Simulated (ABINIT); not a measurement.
# CdTe: geometry relaxation (part 3 of 3)

CdTe (2 atoms in the cell); Kohn-Sham DFT of a periodic cell, PBE, JTH PAW PBE v2.0, no spin polarisation (ABINIT 10.8.3); cutoff 598.65 eV, 7×7×7 k-mesh, fermi-dirac of 0.05 eV. The structure derives from an entry of the Crystallography Open Database.

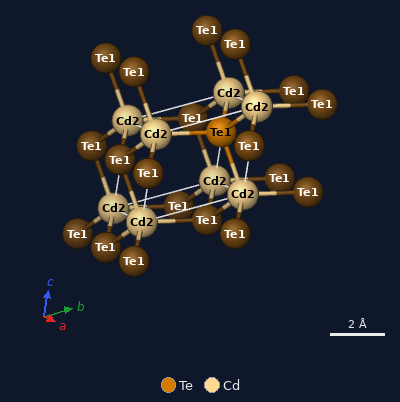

Fig. 1: The geometry at step 2 of the log (ball-and-stick view of the cell of the calculation, seen slightly off an axis; neighbours outside the cell are drawn fainter; atoms are numbered from 1 in the order of the input).

The program's output, continued
```
--------------------------------------------------------------------------------

---SELF-CONSISTENT-FIELD CONVERGENCE--------------------------------------------

--- !BeginCycle
iteration_state: {dtset: 1, itime: 5, icycle: 1, }
solver: {iscf: 17, nstep: 100, nline: 4, wfoptalg: 10, }
tolerances: {tolvrs: 1.00E-09, }
...

     iter   Etot(hartree)      deltaE(h)  residm     nres2
 ETOT  1  -55.854771249793    -5.585E+01 9.711E-04 2.909E-01
 ETOT  2  -55.854044876187     7.264E-04 9.062E-05 4.597E-02
 ETOT  3  -55.853961554532     8.332E-05 2.038E-05 5.389E-03
 ETOT  4  -55.853950490609     1.106E-05 5.270E-05 8.162E-04
 ETOT  5  -55.853951921302    -1.431E-06 1.353E-05 9.644E-05
 ETOT  6  -55.853952701379    -7.801E-07 2.763E-05 1.112E-05
 ETOT  7  -55.853952758165    -5.679E-08 9.694E-06 1.775E-06
 ETOT  8  -55.853952798470    -4.030E-08 2.075E-05 5.704E-07
 ETOT  9  -55.853952807037    -8.567E-09 7.183E-06 5.214E-09
 ETOT 10  -55.853952810662    -3.625E-09 1.628E-05 1.088E-08
 ETOT 11  -55.853952812012    -1.350E-09 5.449E-06 2.965E-09
 ETOT 12  -55.853952812538    -5.263E-10 1.264E-05 2.549E-10

 At SCF step   12       nres2   =  2.55E-10 < tolvrs=  1.00E-09 =>converged.

 Cartesian components of stress tensor (hartree/bohr^3)
  sigma(1 1)= -1.01701656E-03  sigma(3 2)=  0.00000000E+00
  sigma(2 2)= -1.01701656E-03  sigma(3 1)=  0.00000000E+00
  sigma(3 3)= -1.01701656E-03  sigma(2 1)=  0.00000000E+00

--- !ResultsGS
iteration_state: {dtset: 1, itime: 5, icycle: 1, }
comment   : Summary of ground state results
lattice_vectors:
- [  0.0000000,   5.5534403,   5.5534403, ]
- [  5.5534403,   0.0000000,   5.5534403, ]
- [  5.5534403,   5.5534403,   0.0000000, ]
lattice_lengths: [   7.85375,    7.85375,    7.85375, ]
lattice_angles: [ 60.000,  60.000,  60.000, ] # degrees, (23, 13, 12)
lattice_volume:   3.4254397E+02
convergence: {deltae: -5.263E-10, res2:  2.549E-10, residm:  1.264E-05, diffor: null, }
etotal    :  -5.58539528E+01
entropy   :   0.00000000E+00
fermie    :  -1.12453312E-02
cartesian_stress_tensor: # hartree/bohr^3
- [ -1.01701656E-03,   0.00000000E+00,   0.00000000E+00, ]
- [  0.00000000E+00,  -1.01701656E-03,   0.00000000E+00, ]
- [  0.00000000E+00,   0.00000000E+00,  -1.01701656E-03, ]
pressure_GPa:   2.9922E+01
xred      :
- [  7.5000E-01,   7.5000E-01,   7.5000E-01, Te]
- [ -2.1561E-30,   5.6765E-31,   1.7817E-30, Cd]
cartesian_forces: # hartree/bohr
- [ -1.13639238E-30,  -7.57594917E-31,   2.65158221E-30, ]
- [  1.13639238E-30,   7.57594917E-31,  -2.65158221E-30, ]
force_length_stats: {min:   2.98265417E-30, max:   2.98265417E-30, mean:   2.98265417E-30, }
...

 Integrated electronic density in atomic spheres:
 ------------------------------------------------
 Atom  Sphere_radius  Integrated_density
    1        2.31107          3.35068474
    2        2.50234         10.80524026

---OUTPUT-----------------------------------------------------------------------

 Cartesian coordinates (xcart) [bohr]
  8.33016048822352E+00  8.33016048822352E+00  8.33016048822352E+00
  1.30472231311101E-29 -2.07911291490099E-30 -8.82149359303767E-30
 Reduced coordinates (xred)
  7.50000000000000E-01  7.50000000000000E-01  7.50000000000000E-01
 -2.15612559381997E-30  5.67651949373004E-31  1.78174272607565E-30
 Cartesian forces (fcart) [Ha/bohr]; max,rms= 2.65158E-30 1.72204E-30 (free atoms)
 -1.13639237515710E-30 -7.57594916771399E-31  2.65158220869990E-30
  1.13639237515710E-30  7.57594916771399E-31 -2.65158220869990E-30
 Gradient of E wrt nuclear positions in reduced coordinates (gred)
 -1.05181454029468E-29 -8.41451632235746E-30  1.05181454029468E-29
  1.05181454029468E-29  8.41451632235746E-30 -1.05181454029468E-29
 Scale of Primitive Cell (acell) [bohr]
  7.85375062612679E+00  7.85375062612679E+00  7.85375062612679E+00
 Real space primitive translations (rprimd) [bohr]
  0.00000000000000E+00  5.55344032548234E+00  5.55344032548234E+00
  5.55344032548234E+00  0.00000000000000E+00  5.55344032548234E+00
  5.55344032548234E+00  5.55344032548234E+00  0.00000000000000E+00
 Unitary Cell Volume (ucvol) [Bohr^3]=  3.42543967968911E+02
 Angles (23,13,12)= [degrees]
  6.00000000000000E+01  6.00000000000000E+01  6.00000000000000E+01
 Lengths [Bohr]
  7.85375062612679E+00  7.85375062612679E+00  7.85375062612679E+00
 Stress tensor in cartesian coordinates (strten) [Ha/bohr^3]
 -1.01701655858312E-03  0.00000000000000E+00  0.00000000000000E+00
  0.00000000000000E+00 -1.01701655858311E-03  0.00000000000000E+00
  0.00000000000000E+00  0.00000000000000E+00 -1.01701655858311E-03
 Total energy (etotal) [Ha]= -5.58539528125382E+01

 Difference of energy with previous step (new-old):
           Absolute (Ha)= 3.15518E-03
           Relative     = 5.64882E-05

 At Broyd/MD step   5, gradients are converged :
  max grad (force/stress) = 2.6624E-04 < tolmxf= 5.0000E-04 ha/bohr (free atoms)

================================================================================

 ----iterations are completed or convergence reached----

 Mean square residual over all n,k,spin=   55.467E-09; max=  12.639E-06
 reduced coordinates (array xred) for    2 atoms
       0.750000000000      0.750000000000      0.750000000000
      -0.000000000000      0.000000000000      0.000000000000
 rms dE/dt=  1.2145E-29; max dE/dt=  1.6829E-29; dE/dt below (all hartree)
    1      -0.000000000000     -0.000000000000      0.000000000000
    2       0.000000000000      0.000000000000     -0.000000000000

 cartesian coordinates (angstrom) at end:
    1      4.40813109054197     4.40813109054197     4.40813109054197
    2      0.00000000000000    -0.00000000000000    -0.00000000000000

 cartesian forces (hartree/bohr) at end:
    1     -0.00000000000000    -0.00000000000000     0.00000000000000
    2      0.00000000000000     0.00000000000000    -0.00000000000000
 frms,max,avg= 1.7220362E-30 2.6515822E-30   0.000E+00  0.000E+00  0.000E+00 h/b

 cartesian forces (eV/Angstrom) at end:
    1     -0.00000000000000    -0.00000000000000     0.00000000000000
    2      0.00000000000000     0.00000000000000    -0.00000000000000
 frms,max,avg= 8.8550661E-29 1.3634984E-28   0.000E+00  0.000E+00  0.000E+00 e/A
 length scales=  7.853750626127  7.853750626127  7.853750626127 bohr
              =  4.156025848642  4.156025848642  4.156025848642 angstroms
 Fermi (or HOMO) energy (hartree) =  -0.01125   Average Vxc (hartree)=  -0.35679
 Eigenvalues (hartree) for nkpt=  20  k points:
 kpt#   1, nband= 13, wtk=  0.00292, kpt=  0.0000  0.0000  0.0000 (reduced coord)
  -0.53414   -0.40291   -0.40291   -0.40291   -0.38301   -0.38301   -0.04257   -0.04257
  -0.04257    0.01841    0.11463    0.11463    0.11463
      occupation numbers for kpt#   1
   2.00000    2.00000    2.00000    2.00000    2.00000    2.00000    2.00000    2.00000
   2.00000    0.00000    0.00000    0.00000    0.00000
 prteigrs : prtvol=0 or 1, do not print more k-points.

--- !EnergyTerms
iteration_state     : {dtset: 1, itime: 5, icycle: 1, }
comment             : Components of total free energy in Hartree
kinetic             :  1.54475122161100E+01
hartree             :  1.38079105675538E+01
xc                  : -7.45954128044266E+00
Ewald energy        : -4.23500523048661E+01
psp_core            :  7.14644412444184E+00
local_psp           : -4.21905851736499E+01
PAW spherical_terms : -2.55640030811557E-01
internal            : -5.58539518816646E+01
'-kT*entropy'       : -4.59783704779332E-11
total_energy        : -5.58539518817105E+01
total_energy_eV     : -1.51986345801766E+03
...

--- !EnergyTermsDC
iteration_state     : {dtset: 1, itime: 5, icycle: 1, }
comment             : '"Double-counting" decomposition of free energy'
band_energy         : -5.85081403312318E+00
Ewald energy        : -4.23500523048661E+01
psp_core            :  7.14644412444184E+00
xc_dc               : -1.41151112034060E+01
PAW spherical_terms : -6.84419395538704E-01
internal            : -5.58539528124922E+01
'-kT*entropy'       : -4.59783704779332E-11
total_energy_dc     : -5.58539528125382E+01
total_energy_dc_eV  : -1.51986348334677E+03
...

--- !EnergyTermsWithPAWCore
iteration_state     : {dtset: 1, itime: 5, icycle: 1, }
comment             : 'Components of total free energy, including PAW core contributions'
Total energy        : -1.23892560277117E+04
Total energy DC     : -1.23892560286425E+04
Total energy (eV)   : -3.37128831070411E+05
Total energy DC (eV): -3.37128831095740E+05
...

 Cartesian components of stress tensor (hartree/bohr^3)
  sigma(1 1)= -1.01701656E-03  sigma(3 2)=  0.00000000E+00
  sigma(2 2)= -1.01701656E-03  sigma(3 1)=  0.00000000E+00
  sigma(3 3)= -1.01701656E-03  sigma(2 1)=  0.00000000E+00

-Cartesian components of stress tensor (GPa)         [Pressure=  2.9922E+01 GPa]
- sigma(1 1)= -2.99216602E+01  sigma(3 2)=  0.00000000E+00
- sigma(2 2)= -2.99216602E+01  sigma(3 1)=  0.00000000E+00
- sigma(3 3)= -2.99216602E+01  sigma(2 1)=  0.00000000E+00

== END DATASET(S) ==============================================================
================================================================================

 -outvars: echo values of variables after computation  --------
            acell      7.8537506261E+00  7.8537506261E+00  7.8537506261E+00 Bohr
           etotal     -5.5853952813E+01
            fcart     -1.1363923752E-30 -7.5759491677E-31  2.6515822087E-30
                       1.1363923752E-30  7.5759491677E-31 -2.6515822087E-30
            rprim      0.0000000000E+00  7.0710678119E-01  7.0710678119E-01
                       7.0710678119E-01  0.0000000000E+00  7.0710678119E-01
                       7.0710678119E-01  7.0710678119E-01  0.0000000000E+00
           strten     -1.0170165586E-03 -1.0170165586E-03 -1.0170165586E-03
                       0.0000000000E+00  0.0000000000E+00  0.0000000000E+00
           xangst      4.4081310905E+00  4.4081310905E+00  4.4081310905E+00
                       6.9042931419E-30 -1.1002191727E-30 -4.6681333724E-30
             xred      7.5000000000E-01  7.5000000000E-01  7.5000000000E-01
                      -2.1561255938E-30  5.6765194937E-31  1.7817427261E-30
 Calculation completed.
```

Trajectory as extended XYZ (Å, eV, eV/Å), 5 frames, from step=0 to step=4
```
2
Lattice="0.0000 3.2050 3.2050 3.2050 0.0000 3.2050 3.2050 3.2050 0.0000" Properties=species:S:1:pos:R:3:forces:R:3 step=0 energy=-1521.22337
Te    4.8075    4.8075    4.8075    0.0000   0.0000   0.0000
Cd    0.0000    0.0000    0.0000    0.0000   0.0000   0.0000
2
Lattice="0.0000 3.1212 3.1212 3.1212 0.0000 3.1212 3.1212 3.1212 0.0000" Properties=species:S:1:pos:R:3:forces:R:3 step=1 energy=-1521.01009
Te    4.6818    4.6818    4.6818    0.0000   0.0000   0.0000
Cd    0.0000    0.0000    0.0000    0.0000   0.0000   0.0000
2
Lattice="0.0000 2.8883 2.8883 2.8883 0.0000 2.8883 2.8883 2.8883 0.0000" Properties=species:S:1:pos:R:3:forces:R:3 step=2 energy=-1519.31456
Te    4.3324    4.3324    4.3324    0.0000   0.0000   0.0000
Cd    0.0000    0.0000    0.0000    0.0000   0.0000   0.0000
2
Lattice="0.0000 2.9478 2.9478 2.9478 0.0000 2.9478 2.9478 2.9478 0.0000" Properties=species:S:1:pos:R:3:forces:R:3 step=3 energy=-1519.94934
Te    4.4217    4.4217    4.4217    0.0000   0.0000   0.0000
Cd    0.0000    0.0000    0.0000    0.0000   0.0000   0.0000
2
Lattice="0.0000 2.9388 2.9388 2.9388 0.0000 2.9388 2.9388 2.9388 0.0000" Properties=species:S:1:pos:R:3:forces:R:3 step=4 energy=-1519.86348
Te    4.4081    4.4081    4.4081    0.0000   0.0000   0.0000
Cd    0.0000    0.0000    0.0000    0.0000   0.0000   0.0000
```

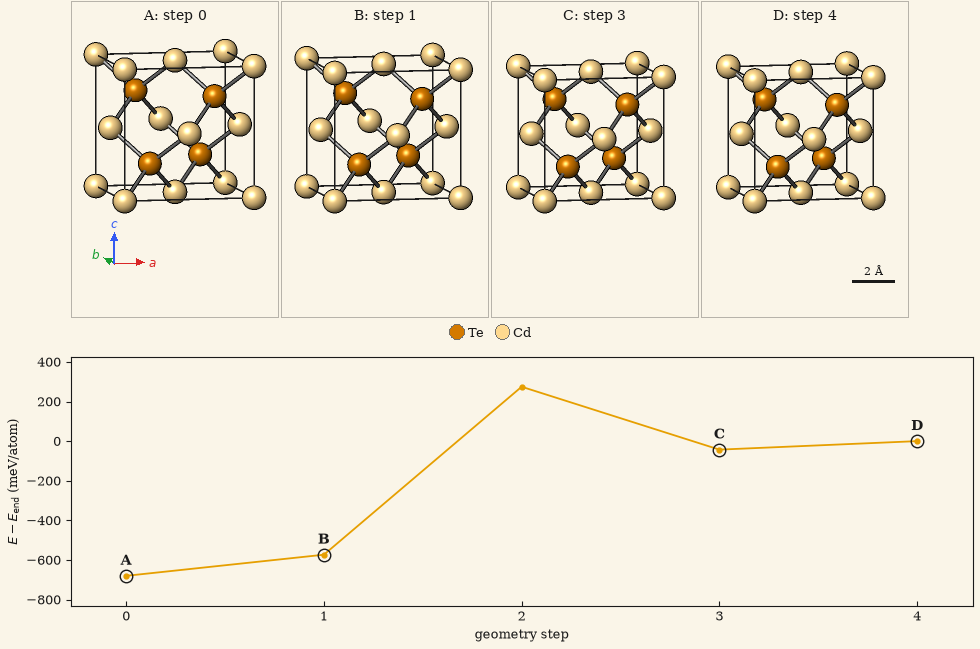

Fig. 2: Frames of the relaxation (ball-and-stick view of the cell 4 times as large as that of the calculation, set on its symmetry axes, seen slightly off an axis) above the curves, on which the letters mark them (steps are counted from 0).

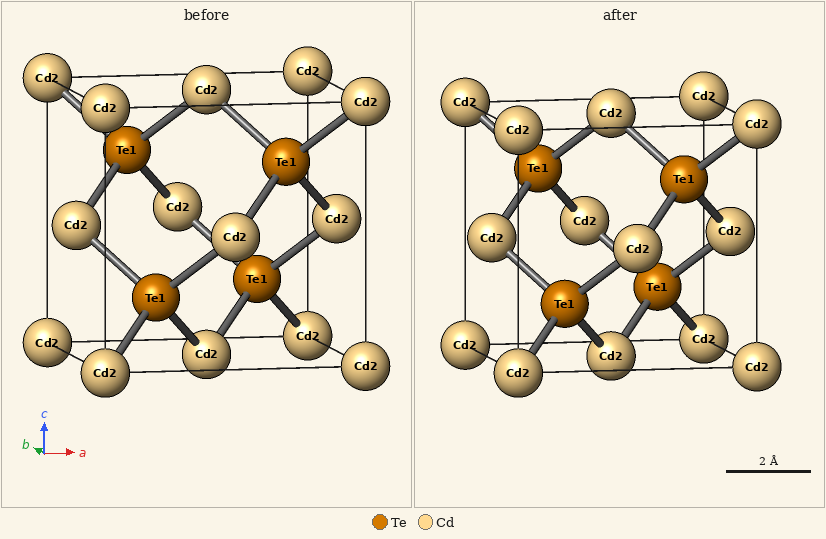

Fig. 3: Before (left) and after (right) the relaxation, at one scale (ball-and-stick view of the cell 4 times as large as that of the calculation, set on its symmetry axes, seen slightly off an axis). After 4 geometry steps the energy has risen by 680 meV per atom. All forces vanish by symmetry, so only the cell relaxes. No atom moves by more than 0.005 Å relative to the cell. Cell: a = b = c 6.410 → 5.878 Å (−8.3 %). Volume −22.9 %. Among the contacts that change: Te1–Cd2 2.776 → 2.545 Å. The space group stays F-43m (No. 216). (Atoms are counted from 1 in the order of the input.)

The run was set up as follows.

Input
```
# Pseudopotentials
pp_dirpath "./"
pseudos "Te.GGA_PBE-JTH.xml, Cd.GGA_PBE-JTH.xml"

# Structure
acell 3*1.0 Angstrom
rprim
     0.0000000000     3.2050000000     3.2050000000
     3.2050000000     0.0000000000     3.2050000000
     3.2050000000     3.2050000000     0.0000000000
ntypat 2
znucl 52 48
natom 2
typat 1 2
xred
     0.7500000000     0.7500000000     0.7500000000
     0.0000000000     0.0000000000     0.0000000000
chkprim 0
chksymtnons 0
tolsym 1.0e-6

# Plane-wave basis
ecut 22.0
pawecutdg 44.0
pawxcdev 0

# k points
kptopt 1
ngkpt 7 7 7
nshiftk 1
shiftk 0.0 0.0 0.0

# Exchange and correlation
ixc 11

# Bands and occupations
nband 13
occopt 3
tsmear 0.00183747

# SCF cycle
nstep 100
tolvrs 1.0e-9

# Output
iomode 3
prtwf 0
prtden 0
prteig 0
prtebands 0

# Relaxation
ionmov 2
ntime 60
tolmxf 0.0005
optcell 2
dilatmx 1.08
ecutsm 0.5
strtarget 3*-1.019679e-03 3*0.0
```

Launched with:
```bash
abinit run.abi > log 2>&1
```

Results in brief

- outcome: converged
- space group (tolerance 0.01 Å): F-43m (216)
- electrons treated: 18
- free energy: −1519.8635 eV
- Fermi energy: −0.306 eV
- gap on the k-point mesh: 1.66 eV
- pressure: 29.92 GPa
- final volume: 50.76 Å³
- largest force (length of the vector) at the end: under 0.001 eV/Å
- final cell: a = 4.156 Å, b = 4.156 Å, c = 4.156 Å, α = 60.00°, β = 60.00°, γ = 60.00°
- hardware: 1 thread of Arm Neoverse V1, 24 GiB of memory available, shared host
- wall time: 3.6 min
- peak memory: 0.19 GiB

The cell is under a pressure of 30 GPa at this level, so it is not at its volume of zero pressure.
